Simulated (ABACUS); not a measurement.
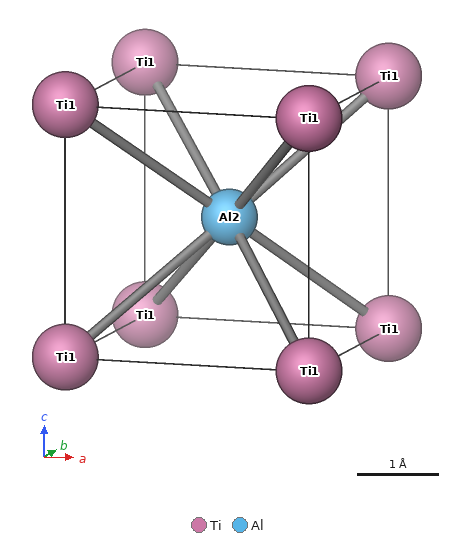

*The structure (ball-and-stick view of the cell of the calculation, seen slightly off an axis; atoms are numbered from 1 in the order of the input).*

Near neighbours in the crystal (not all of them lie inside the picture): Ti has 8 Al at 2.73 to 2.78 Å; Al has 8 Ti at 2.73 to 2.78 Å.

## Single-point calculation of TiAl (part 1 of 2)

- system: TiAl (2 atoms in the cell)
- method: Kohn-Sham DFT of a periodic cell, PBE, PseudoDojo NC SR 0.4.1 PBE standard, no spin polarisation (ABACUS 3.10.1)

The structure derives from a Materials Project entry. It belongs to a series of runs on one base structure; here: atoms moved at random by about 0.05 A.

## Input file
```
INPUT_PARAMETERS
suffix              TiAl
calculation         scf
basis_type          lcao
pseudo_dir          ./
orbital_dir         ./
symmetry            1
dft_functional      pbe
ecutwfc             100
pseudo_rcut         10
nspin               1
nbands              12
ks_solver           genelpa
smearing_method     fd
smearing_sigma      0.00367493
scf_thr             1e-07
scf_nmax            100
mixing_type         broyden
mixing_beta         0.7
cal_force           1
cal_stress          1
out_mul             1
```

## File STRU
```
ATOMIC_SPECIES
Ti 47.8670 Ti.upf
Al 26.9815 Al.upf

NUMERICAL_ORBITAL
Ti_confined-atom_7au_3s2p2d1f.orb
Al_confined-atom_8au_2s2p1d.orb

LATTICE_CONSTANT
1.8897261246

LATTICE_VECTORS
3.1790640000 0.0000000000 0.0000000000
0.0000000000 3.1790640000 0.0000000000
0.0000000000 0.0000000000 3.1790640000

ATOMIC_POSITIONS
Direct

Ti
0.0
1
-0.0011440000 0.0075800000 0.0017040000 1 1 1

Al
0.0
1
0.5093050000 0.5064700000 0.5006210000 1 1 1
```

## File KPT
```
K_POINTS
0
Gamma
8 8 8 0 0 0
```

Hardware: 4 threads of Intel Xeon @ 2.60GHz (Ice Lake), 24 GiB of memory available, shared host.

Command:
```bash
OMP_NUM_THREADS=1 mpirun -np 4 abacus > log
```

## Log
```
ABACUS v3.10.1

               Atomic-orbital Based Ab-initio Computation at UStc

 ------------------------------------------------------------------------------------

 READING GENERAL INFORMATION
                           global_out_dir = OUT.TiAl/
                           global_in_card = INPUT
                               pseudo_dir = ./
                              orbital_dir = ./
                                    DSIZE = 4
                                    GSIZE = 1

 READING UNITCELL INFORMATION
                                    ntype = 2
                  lattice constant (Bohr) = 1.88973
              lattice constant (Angstrom) = 1

 READING ATOM TYPE 1
                               atom label = Ti
                      L=0, number of zeta = 3
                      L=1, number of zeta = 2
                      L=2, number of zeta = 2
                      L=3, number of zeta = 1
             number of atom for this type = 1

 READING ATOM TYPE 2
                               atom label = Al
                      L=0, number of zeta = 2
                      L=1, number of zeta = 2
                      L=2, number of zeta = 1
             number of atom for this type = 1

                        TOTAL ATOM NUMBER = 2
DIRECT COORDINATES
    atom                   x                   y                   z     mag                  vx                  vy                  vz
taud_Ti1            0.9988560000        0.0075800000        0.0017040000  0.0000        0.0000000000        0.0000000000        0.0000000000
taud_Al1            0.5093050000        0.5064700000        0.5006210000  0.0000        0.0000000000        0.0000000000        0.0000000000

                          Volume (Bohr^3) = 216.818
                             Volume (A^3) = 32.129

 Lattice vectors: (Cartesian coordinate: in unit of a_0)
             +3.17906                  +0                  +0
                   +0            +3.17906                  +0
                   +0                  +0            +3.17906
 Reciprocal vectors: (Cartesian coordinate: in unit of 2 pi/a_0)
            +0.314558                  -0                  +0
                   -0           +0.314558                  -0
                   +0                  -0           +0.314558
 The esolver type has been set to : ksdft_lcao

                PAO radial cut off (Bohr) = 10

 Read in pseudopotential file is Ti.upf
                     pseudopotential type = NC
          exchange-correlation functional = PBE
                 nonlocal core correction = 1
                        valence electrons = 12
                                     lmax = 2
                           number of zeta = 4
                     number of projectors = 6
                           L of projector = 0
                           L of projector = 0
                           L of projector = 1
                           L of projector = 1
                           L of projector = 2
                           L of projector = 2
                PAO radial cut off (Bohr) = 10

 Read in pseudopotential file is Al.upf
                     pseudopotential type = NC
          exchange-correlation functional = PBE
                 nonlocal core correction = 1
                        valence electrons = 3
                                     lmax = 2
                           number of zeta = 2
                     number of projectors = 6
                           L of projector = 0
                           L of projector = 0
                           L of projector = 1
                           L of projector = 1
                           L of projector = 2
                           L of projector = 2
     initial pseudo atomic orbital number = 14

 SETUP THE ELECTRONS NUMBER
            electron number of element Ti = 12
      total electron number of element Ti = 12
            electron number of element Al = 3
      total electron number of element Al = 3
            AUTOSET number of electrons:  = 15
                           occupied bands = 8
                                   NLOCAL = 39
                                   NBANDS = 12
                                   NBANDS = 12
                                   NLOCAL = 39

%%%%%%%%%%%%%%%%%%%%%%%%%%%%%%%%%%%%%%%%%%%%%%%%%%%%%%%%%%%%%%%%%%%%%%%%%%%%%%%%%%%%%%%%%%%%%%%%%%%%%%%%%%
 Warning: the number of valence electrons in pseudopotential > 4 for Ti: [Ar] 3d2 4s2
 Pseudopotentials with additional electrons can yield (more) accurate outcomes, but may be less efficient.
 If you're confident that your chosen pseudopotential is appropriate, you can safely ignore this warning.
%%%%%%%%%%%%%%%%%%%%%%%%%%%%%%%%%%%%%%%%%%%%%%%%%%%%%%%%%%%%%%%%%%%%%%%%%%%%%%%%%%%%%%%%%%%%%%%%%%%%%%%%%%

 SETUP THE PLANE WAVE BASIS
 energy cutoff for charge/potential (unit:Ry) = 400
            fft grid for charge/potential = [ 40, 40, 40 ]
                        fft grid division = [ 5, 5, 5 ]
        big fft grid for charge/potential = [ 8, 8, 8 ]
                                     nbxx = 128
                                     nrxx = 16000

 SETUP PLANE WAVES FOR CHARGE/POTENTIAL
                    number of plane waves = 29279
                         number of sticks = 1153

 PARALLEL PW FOR CHARGE/POTENTIAL
     PROC   COLUMNS(POT)             PW
        1            288           7320
        2            288           7320
        3            289           7319
        4            288           7320
 --------------- sum -------------------
        4           1153          29279
                            number of |g| = 306
                                  max |g| = 36.1156
                                  min |g| = 0

----------- Double Check Mixing Parameters Begin ------------
mixing_type: broyden
mixing_beta: 0.7
mixing_gg0: 1
mixing_gg0_min: 0.1
mixing_ndim: 8
----------- Double Check Mixing Parameters End ------------

 LATTICE VECTORS: (CARTESIAN COORDINATE: IN UNIT OF A0)
             +3.17906                  +0                  +0
                   +0            +3.17906                  +0
                   +0                  +0            +3.17906
                       right hand lattice = 1
                                   NORM_A = 3.17906
                                   NORM_B = 3.17906
                                   NORM_C = 3.17906
                           ALPHA (DEGREE) = 90
                           BETA  (DEGREE) = 90
                           GAMMA (DEGREE) = 90

 The lattice vectors have been changed (STRU_SIMPLE.cif)

(for optimal symmetric configuration:)
                             BRAVAIS TYPE = 1
                     BRAVAIS LATTICE NAME = 01. Cubic P (simple)
                                    ibrav = 1
                                    IBRAV = 1
                                  BRAVAIS = SIMPLE CUBIC
                       LATTICE CONSTANT A = 3.17906
Original cell was already a primitive cell.
                        ROTATION MATRICES = 48
              PURE POINT GROUP OPERATIONS = 1
                   SPACE GROUP OPERATIONS = 1
                              POINT GROUP = C_1
               POINT GROUP IN SPACE GROUP = C_1

 SETUP K-POINTS
                                    nspin = 1
                   Input type of k points = Monkhorst-Pack(Gamma)
                                   nkstot = 512
                       right hand lattice = 1
(for reciprocal lattice: )
                             BRAVAIS TYPE = 1
                     BRAVAIS LATTICE NAME = 01. Cubic P (simple)
                                    ibrav = 1
                       right hand lattice = 1
(for k-lattice: )
                             BRAVAIS TYPE = 1
                     BRAVAIS LATTICE NAME = 01. Cubic P (simple)
                                    ibrav = 1
                       right hand lattice = 1
                        ROTATION MATRICES = 48
                               nkstot_ibz = 260
K-POINTS REDUCTION ACCORDING TO SYMMETRY
     IBZ    DIRECT_X    DIRECT_Y    DIRECT_Z  WEIGHT  ibz2bz
       1  0.00000000  0.00000000  0.00000000  0.0020       0
       2  0.12500000  0.00000000  0.00000000  0.0039       1
       3  0.25000000  0.00000000  0.00000000  0.0039       2
       4  0.37500000  0.00000000  0.00000000  0.0039       3
       5  0.50000000  0.00000000  0.00000000  0.0020       4
       6  0.00000000  0.12500000  0.00000000  0.0039       8
       7  0.12500000  0.12500000  0.00000000  0.0039       9
       8  0.25000000  0.12500000  0.00000000  0.0039      10
       9  0.37500000  0.12500000  0.00000000  0.0039      11
      10  0.50000000  0.12500000  0.00000000  0.0039      12
      11  0.37500000 -0.12500000  0.00000000  0.0039      13
      12  0.25000000 -0.12500000  0.00000000  0.0039      14
      13 -0.12500000  0.12500000  0.00000000  0.0039      15
      14  0.00000000  0.25000000  0.00000000  0.0039      16
      15  0.12500000  0.25000000  0.00000000  0.0039      17
      16  0.25000000  0.25000000  0.00000000  0.0039      18
      17  0.37500000  0.25000000  0.00000000  0.0039      19
      18  0.50000000  0.25000000  0.00000000  0.0039      20
      19  0.37500000 -0.25000000  0.00000000  0.0039      21
      20 -0.25000000  0.25000000  0.00000000  0.0039      22
      21 -0.12500000  0.25000000  0.00000000  0.0039      23
      22  0.00000000  0.37500000  0.00000000  0.0039      24
      23  0.12500000  0.37500000  0.00000000  0.0039      25
      24  0.25000000  0.37500000  0.00000000  0.0039      26
      25  0.37500000  0.37500000  0.00000000  0.0039      27
      26  0.50000000  0.37500000  0.00000000  0.0039      28
      27 -0.37500000  0.37500000  0.00000000  0.0039      29
      28 -0.25000000  0.37500000  0.00000000  0.0039      30
      29 -0.12500000  0.37500000  0.00000000  0.0039      31
      30  0.00000000  0.50000000  0.00000000  0.0020      32
[... 230 further k points ...]

                               nkstot now = 260
[... K-POINTS DIRECT COORDINATES: 260 rows ...]

           k-point number in this process = 260
       minimum distributed K point number = 260
[... stars of the k points ...]

[... K-POINTS CARTESIAN COORDINATES: 260 rows ...]

[... K-POINTS DIRECT COORDINATES: 260 rows ...]

 SETUP PLANE WAVES FOR WAVE FUNCTIONS
     energy cutoff for wavefunc (unit:Ry) = 100
              fft grid for wave functions = [ 40, 40, 40 ]
                    number of plane waves = 4729
                         number of sticks = 341

 PARALLEL PW FOR WAVE FUNCTIONS
     PROC   COLUMNS(POT)             PW
        1             86           1184
        2             85           1181
        3             85           1181
        4             85           1183
 --------------- sum -------------------
        4            341           4729

 SET NONLOCAL PSEUDOPOTENTIAL PROJECTORS
 SET NONLOCAL PSEUDOPOTENTIAL PROJECTORS
 max number of nonlocal projetors among all species is 6

 -------------------------------------------
 SELF-CONSISTENT
 -------------------------------------------

 SETUP SEARCHING RADIUS FOR PROGRAM TO SEARCH ADJACENT ATOMS
                  longest orb rcut (Bohr) = 8
   longest nonlocal projector rcut (Bohr) = 1.78
                     search radius (Bohr) = 19.6
              searching radius is (Bohr)) = 19.6
         searching radius unit is (Bohr)) = 1.89
                         PeriodicBoundary = 1
                        Radius(unit:lat0) = 10.4
                                   glayer = [ 5, 5, 5 ]
                             glayer_minus = [ 4, 4, 4 ]
```
